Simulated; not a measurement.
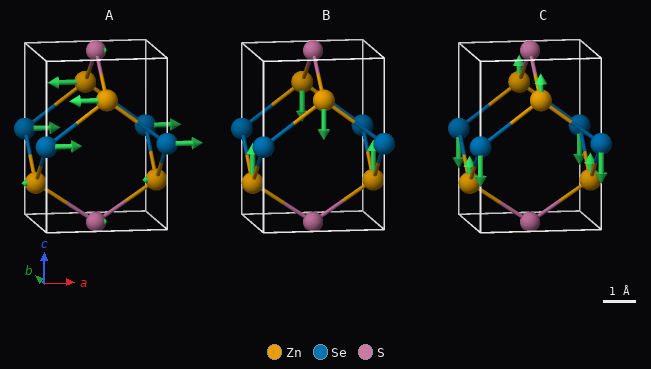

Modes of solid Zn2SeS, space group P-4m2 (No. 115), at the zone centre (one member of each degenerate set). The green arrows are the displacements of the atoms (eigenvector over the root of the mass), of arbitrary overall length and sign. The picture is a ball-and-stick view of the cell of the calculation, seen slightly off an axis.

These are results of DFT PBE, scalar-relativistic, plane waves, PAW, not measurements.

Frequencies are those without the non-analytic (LO–TO) term.

> Which are infrared-active and which Raman-active?

A is E, infrared- and Raman-active by symmetry (204 cm⁻¹). B is A₁, Raman-active by symmetry (197 cm⁻¹). C is B₂, infrared- and Raman-active by symmetry (200 cm⁻¹).

Run time: the PBE phonon run behind this took 15 min of wall time on one thread of AMD EPYC 7R43 (Zen 3), with a peak memory of 2.1 GiB. The host was shared, and the program was a development build.
